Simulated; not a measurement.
**Single-point calculation of MgCd₃Te₄**

MgCd₃Te₄ (P3m1, 8 atoms in the cell), computed with DFT, PBEsol, plane waves, PAW, no spin polarisation.

The structure derives from a Materials Project entry. Figures and captions count atoms from 1; the log counts them from 0 in places.

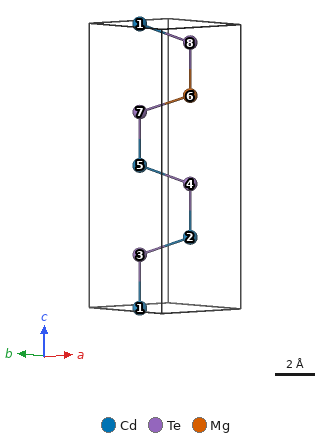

Figure 1. The structure (ball-and-stick view of the cell of the calculation, seen at an oblique angle; atoms are numbered from 1 in the order of the input).

## Input file
```yaml
crystal:
  lattice:
    - [4.5792248996, 0.0, 0.0]
    - [-2.2896124498, 3.9657250927, 0.0]
    - [0.0, 0.0, 14.9749739693]
  atoms:
    - { symbol: Cd, position: [0.3333333333, 0.6666666667, -0.0006523497] }
    - { symbol: Cd, position: [0.6666666667, 0.3333333333, 0.2501546666] }
    - { symbol: Te, position: [0.3333333333, 0.6666666667, 0.187138127] }
    - { symbol: Te, position: [0.6666666667, 0.3333333333, 0.4380743713] }
    - { symbol: Cd, position: [0.3333333333, 0.6666666667, 0.5015689172] }
    - { symbol: Mg, position: [0.6666666667, 0.3333333333, 0.7487211972] }
    - { symbol: Te, position: [0.3333333333, 0.6666666667, 0.6894549673] }
    - { symbol: Te, position: [0.6666666667, 0.3333333333, 0.9355401032] }
basis:
  ecutwfc: 420
kpoints:
  mp_grid: { grid: [6, 6, 2] }
hamiltonian:
  xc: pbesol
scf:
  occupations: { method: cold, width: 0.005 }
  convergence: { dr2_threshold: 1.0e-08 }
output:
  forces: true
  eigenvalues: true
  stress: true
```

Launch command:
```bash
dft run input.yaml --threads 2 --pin off --max-ram 5120MiB --backend cpu --events-out ev --progress --plain --runs-dir out
```

## What the program printed
```
Warning: output.stress: scf.convergence.dr2_threshold = 1e-8 eV is looser than the 8e-10 eV advised for a printed stress (1e-10 eV for each atom of the cell: 8). What an SCF threshold leaves in a stress goes as its square root, and in the free energy as the threshold itself, and one threshold admits the most on a small cell: of the crystals measured, under no hybrid functional and no lock of the moments, on runs that ended without the residual-converged pass, on stresses that held no estimate of that error, the worst erred by over 100 MPa in a component at 1e-7 eV an atom and by under 5 at 1e-10. Set scf.convergence.dr2_threshold to 8e-10 eV or tighter. The threshold is an SCF's pass mark: one that does not reach it within its budget of iterations ends unconverged, or closes short of it on a stop that the run arms, and scf.convergence.dr2_threshold's page says what that costs each kind of run
Engine: dft, aarch64-unknown-linux-gnu
Pseudopotentials: kind: paw
Pseudopotential: Cd, paw, valence charge 20, recommended cutoff 420 eV (normal), Cd.paw
Pseudopotential: Te, paw, valence charge 16, recommended cutoff 420 eV (normal), Te.paw
Pseudopotential: Mg, paw, valence charge 10, recommended cutoff 420 eV (normal), Mg.paw
Functional definition: PBEsol
  exchange = pbesol_x
  correlation = pbesol_c
Crystal: 8 atoms, lattice volume = 271.945 Å³
Basis set: ecut = 420 eV, 5325 PW (Γ), exchange–correlation on 64×64×216 points (8 copies of the dense FFT grid, shifted against one another)
Bands: 81, of which v1, the nominal top of the filled ones, is band 67 counted from 1 (66 counted from 0)
Symmetry: 6 space group operations
Space group: P3m1 (ITA 156), of the structure as read, at distance tolerance 6.5e-5 Å
k-points: 14 of 72 (time reversal used)
Non-local potential: Cd, projectors of the file, l = 0: 3, l = 1: 2, l = 2: 2, l = 3: 1
Non-local potential: Te, projectors of the file, l = 0: 2, l = 1: 2, l = 2: 2, l = 3: 2
Non-local potential: Mg, projectors of the file, l = 0: 3, l = 1: 2, l = 2: 1
PAW form: soft (Blöchl's): semilocal exchange-correlation on the pseudo side does not see the compensation charge
PAW frozen core: Cd, regenerated for the run's functional, and the local potential with it (the file was generated under x = pbe(κ = 0.804, μ = 0.2195149727645171), c = pbe(β = 0.06672455060314922))
PAW frozen core: Te, regenerated for the run's functional, and the local potential with it (the file was generated under x = pbe(κ = 0.804, μ = 0.2195149727645171), c = pbe(β = 0.06672455060314922))
PAW frozen core: Mg, regenerated for the run's functional, and the local potential with it (the file was generated under x = pbe(κ = 0.804, μ = 0.2195149727645171), c = pbe(β = 0.06672455060314922))
PAW one-centre angular grid: Cd, 590 points (default); XC on 64 Gauss nodes
PAW one-centre angular grid: Te, 590 points (default); XC on 64 Gauss nodes
PAW one-centre angular grid: Mg, 110 points (default); XC on 64 Gauss nodes
Initial density: superposition of atomic densities (neutral atoms: chi_scale 0, normalization atom), corrected by the library's trained network
Initial wavefunctions: pseudopotential atomic-orbital guess
Functional: x = pbesol(κ = 0.804, μ = 0.12345679012345678), c = pbesol(β = 0.046)
SCF iter   1: F=—  HF=-54074.221870 eV  |F-HF|=—  |Δ(HF+E_count)|=         —  Δρ=3.46e-3  dr2=5.49e-2  ethr=1.77e-3  ⟨swp⟩=6.9  Hψ=4391  notcnv=0  defer=8
preconditioner: auto → Resta (q_TF=auto, 2.425 Å⁻¹)  ε∞=3.8  [insulator: Δε(μ)=0.916 eV  Ē_g=10.676 eV  σ=0.005 eV  W_gap=1.00  n_scr=64 (ndim 8)  ℏωp=17.7 eV  f_vac=0.172  D(μ)=0.00/eV (n_scr^D=0)  ε∞_Penn≈3.8]
SCF iter   2: F=—  HF=-54074.208495 eV  |F-HF|=—  |Δ(HF+E_count)|=   1.34e-2  S|Δr|=    0.00e0  Δρ=1.40e-3  dr2=9.86e-3  ethr=4.10e-5  ⟨swp⟩=2.6  Hψ=1858  notcnv=0  defer=112
SCF iter   3: F=—  HF=-54074.206973 eV  |F-HF|=—  |Δ(HF+E_count)|=   1.52e-3  S|Δr|=    0.00e0  Δρ=4.29e-4  dr2=1.01e-3  ethr=7.35e-6  ⟨swp⟩=3.0  Hψ=1695  notcnv=0  defer=70
automatic band count: iteration 3 solves 78 bands in place of 81: the levels show a gap, and the empty bands left out lie too high to hold charge; the band table lists the bands solved (type scf.n_extra_bands for more)
SCF iter   4: F=—  HF=-54074.207258 eV  |F-HF|=—  |Δ(HF+E_count)|=   2.86e-4  S|Δr|=    0.00e0  Δρ=1.62e-4  dr2=1.53e-4  ethr=7.52e-7  ⟨swp⟩=2.1  Hψ=1815  notcnv=0  defer=70
SCF iter   5: F=—  HF=-54074.207379 eV  |F-HF|=—  |Δ(HF+E_count)|=   1.20e-4  S|Δr|=    0.00e0  Δρ=5.53e-5  dr2=1.65e-5  ethr=1.14e-7  ⟨swp⟩=2.0  Hψ=1578  notcnv=0  defer=70
SCF iter   6: F=—  HF=-54074.207373 eV  |F-HF|=—  |Δ(HF+E_count)|=   5.80e-6  S|Δr|=    0.00e0  Δρ=1.98e-5  dr2=1.61e-6  ethr=1.23e-8  ⟨swp⟩=2.0  Hψ=1577  notcnv=0  defer=70
SCF iter   7: F=—  HF=-54074.207597 eV  |F-HF|=—  |Δ(HF+E_count)|=   2.24e-4  S|Δr|=    0.00e0  Δρ=9.54e-6  dr2=3.37e-7  ethr=1.20e-9  ⟨swp⟩=2.0  Hψ=1908  notcnv=0  defer=70
SCF iter   8: F=—  HF=-54074.207598 eV  |F-HF|=—  |Δ(HF+E_count)|=   3.83e-7  S|Δr|=    0.00e0  Δρ=2.32e-6  dr2=1.97e-8  ethr=2.52e-10  ⟨swp⟩=2.0  Hψ=1952  notcnv=0  defer=70
SCF iter   9: F=-54074.207598 eV  HF=-54074.207598 eV  |F-HF|=6.84e-10  |Δ(HF+E_count)|=   4.06e-8  S|Δr|=    0.00e0  Δρ=1.19e-6  dr2=4.64e-9  ethr=7.46e-12  ⟨swp⟩=11.1  Hψ=4686  notcnv=0
SCF 1 converged in 9 iterations: F = -54074.207598 eV  dr2 = 4.64e-9
  greatest PAW one-centre occupation: 1.000 electrons in one spin orbital (limit 2), on the Cd atom at site 1 (counted from 0), in its partial waves of l = 0
```

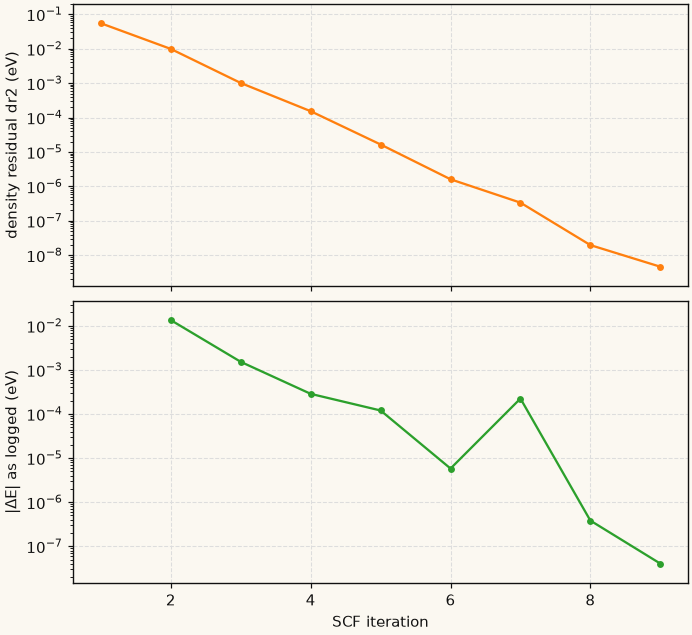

Figure 2. Convergence of the self-consistent field: density residual dr2 and size of the energy change against the SCF iteration. The residual falls at every step.

```
SCF converged after 9 iterations
Stability not checked: this state was not tested for a lower state beside it, because cold or Methfessel-Paxton smearing, or corrected tetrahedra, fill the levels in a way that the test cannot read (fill_not_monotonic; see scf.lower_state_search)
Free energy (F): -54074.207598 eV
Harris-Foulkes:  -54074.207598 eV  (|F-HF|=6.84e-10)
Internal energy: -54074.207598 eV  (E = F + TS)
E sigma→0 (E₀):  -54074.207598 eV
Fermi energy:    7.103664 eV
Step filling:    the computed levels leave a gap of 0.9664 eV = 193.3 smearing widths at the electron count; against every level under it full and every level over it empty, smearing changes F+E_penalty+E_count by +0.00e0 meV and its σ→0 estimate by +0.00e0 meV
--- Per-component energies (eV) ---
  E_band       = -3068.563248
  E_kinetic    = 2314.078488
  E_local      = -20449.920813  (includes V_loc(G=0)·N_el)
  E_nonlocal   = -1024.485272
  E_hartree    = 10189.186599
  E_xc         = -1047.726455
  E_vxc        = -1116.071161  (∫ρ·V_xc dr)
  E_paw        = -30663.824325  (= ΣΔE_a)
  E_vpaw       = -3170.534224  (= ΣTr[D̂ρ^β])
  E_aug_tail   = -0.000627  (compensation charges beyond the density's cutoff)
  E_ewald      = -13394.099194
  E_core_change = 2.584002  (= ΣΔE_core)
  E_smearing   = -0.000000  (= −TS)
  E_closure    = -0.000000  (closes the sum)
  Σ components = -54074.207598   (vs F -54074.207598, Δ=0.00e0)
--- Forces (eV/Å), atoms counted from 1 ---
  atom   1  Cd     0.00000000     0.00000000    -0.00239377
  atom   2  Cd     0.00000000    -0.00000000    -0.00127196
  atom   3  Te     0.00000000     0.00000000     0.00045358
  atom   4  Te     0.00000000    -0.00000000     0.00257881
  atom   5  Cd     0.00000000     0.00000000     0.00147306
  atom   6  Mg     0.00000000    -0.00000000     0.00034068
  atom   7  Te     0.00000000    -0.00000000     0.00083691
  atom   8  Te     0.00000000    -0.00000000    -0.00201076
  max |Σ_I F_I| component: 6.57e-6 eV/Å
--- Stress (GPa, compression-positive) ---
       -0.002709       0.000000       0.000000
        0.000000      -0.002709      -0.000000
        0.000000      -0.000000      -0.011893
  P = ⅓ Tr σ = -0.0058 GPa (-0.058 kbar)
--- Band table (eV; the first three rows and the last of 14) ---
  k-point 0: bands = ["-95.3027", "-95.2952", "-95.2874", "-68.6261", "-56.3958", "-56.3958", "-56.3957", "-56.3883", "-56.3881", "-56.3881", "-56.3807", "-56.3807", "-56.3802", "-35.5692", "-35.5673", "-35.5673", "-29.2900", "-29.2874", "-29.2874", "-29.2825", "-29.2803", "-29.2803", "-29.2795", "-29.2795", "-29.2724", "-29.2724", "-29.2015", "-29.2015", "-29.1732", "-29.1732", "-29.1712", "-29.0806", "-29.0659", "-29.0659", "-29.0412", "-29.0412", "-4.4636", "-4.2595", "-4.1967", "-3.9107", "-1.5386", "-1.5386", "-1.5188", "-1.5188", "-1.4972", "-1.4972", "-1.4903", "-1.3550", "-1.3074", "-1.3074", "-1.2917", "-1.2917", "-1.2766", "-1.2766", "-1.0578", "2.3606", "3.7674", "4.1594", "5.6971", "5.6971", "6.0880", "6.0880", "6.2786", "6.2786", "6.4978", "6.6169", "6.6169", "7.5834", "8.3604", "8.6780", "9.2327", "11.2348", "11.2348", "11.4911", "11.5712", "11.5712", "11.6943", "11.6943"]
  k-point 1: bands = ["-95.3027", "-95.2952", "-95.2874", "-68.6261", "-56.3958", "-56.3958", "-56.3957", "-56.3883", "-56.3881", "-56.3881", "-56.3807", "-56.3807", "-56.3802", "-35.5692", "-35.5673", "-35.5673", "-29.2900", "-29.2874", "-29.2874", "-29.2825", "-29.2803", "-29.2803", "-29.2795", "-29.2795", "-29.2724", "-29.2724", "-29.2015", "-29.2015", "-29.1732", "-29.1732", "-29.1712", "-29.0806", "-29.0660", "-29.0660", "-29.0412", "-29.0412", "-4.4383", "-4.3369", "-4.1336", "-3.9213", "-1.5386", "-1.5386", "-1.5187", "-1.5187", "-1.5067", "-1.4972", "-1.4972", "-1.3075", "-1.3075", "-1.3014", "-1.2915", "-1.2915", "-1.2767", "-1.2767", "-1.1036", "2.6675", "2.9868", "5.2044", "5.5803", "5.7127", "5.7127", "6.0150", "6.0150", "6.3795", "6.3795", "6.5731", "6.5731", "8.3123", "8.3997", "8.4247", "9.1713", "11.1816", "11.2821", "11.2821", "11.3254", "11.3724", "11.3724", "12.0455"]
  k-point 2: bands = ["-95.3027", "-95.2952", "-95.2874", "-68.6261", "-56.3958", "-56.3958", "-56.3957", "-56.3883", "-56.3881", "-56.3881", "-56.3807", "-56.3807", "-56.3802", "-35.5692", "-35.5673", "-35.5673", "-29.2900", "-29.2874", "-29.2873", "-29.2824", "-29.2803", "-29.2802", "-29.2796", "-29.2795", "-29.2724", "-29.2723", "-29.2015", "-29.2014", "-29.1732", "-29.1732", "-29.1711", "-29.0805", "-29.0660", "-29.0659", "-29.0413", "-29.0411", "-4.3738", "-4.1940", "-4.1251", "-3.8509", "-1.5187", "-1.5073", "-1.4964", "-1.4933", "-1.4734", "-1.4717", "-1.4278", "-1.3419", "-1.3139", "-1.3070", "-1.2907", "-1.2906", "-1.2743", "-1.2575", "-1.0016", "2.4947", "3.6180", "3.9769", "4.7669", "5.1811", "5.4270", "5.4547", "5.4909", "5.8223", "5.9971", "6.3009", "6.4092", "8.7134", "9.2449", "9.4504", "9.9325", "10.8152", "10.8609", "11.0703", "11.5841", "11.6391", "12.0563", "12.1148"]
  k-point 13: bands = ["-95.3027", "-95.2952", "-95.2874", "-68.6261", "-56.3959", "-56.3958", "-56.3957", "-56.3883", "-56.3881", "-56.3881", "-56.3808", "-56.3808", "-56.3802", "-35.5692", "-35.5674", "-35.5673", "-29.2897", "-29.2875", "-29.2873", "-29.2822", "-29.2804", "-29.2802", "-29.2794", "-29.2794", "-29.2723", "-29.2722", "-29.2013", "-29.2013", "-29.1733", "-29.1732", "-29.1708", "-29.0802", "-29.0663", "-29.0660", "-29.0411", "-29.0410", "-4.0175", "-4.0135", "-3.8782", "-3.6061", "-1.4840", "-1.4404", "-1.4386", "-1.4298", "-1.4042", "-1.3197", "-1.3146", "-1.3145", "-1.3124", "-1.3027", "-1.2922", "-1.2880", "-0.8862", "-0.8073", "-0.7969", "2.5063", "2.5287", "2.5315", "3.3131", "3.7740", "3.8297", "4.6010", "4.6910", "5.0694", "5.0857", "5.1275", "5.1510", "10.0765", "10.1308", "10.1845", "10.1934", "10.4515", "10.8336", "12.2433", "12.3570", "12.3626", "12.3758", "12.5995"]
```

## Key numbers

- outcome: converged
- space group (tolerance 0.01 Å): P3m1 (156)
- electrons treated: 134
- free energy: −54074.2076 eV
- Fermi energy: 7.104 eV
- gap on the k-point mesh: 0.97 eV
- pressure: −0.01 GPa
- largest force (length of the vector): 0.003 eV/Å
- hardware: 2 threads of Arm Neoverse V2, 24 GiB of memory available, shared host
- wall time: 11 s (CPU time 22 s)
- peak memory: 0.64 GiB

## Notes

Settings chosen away from the usual ones: scf.occupations.method set to cold (from gaussian); scf.occupations.width set to 0.005 (from 0.02); scf.convergence.dr2_threshold set to 1e-08. The program warns: the SCF threshold is looser than advised for the printed stress.
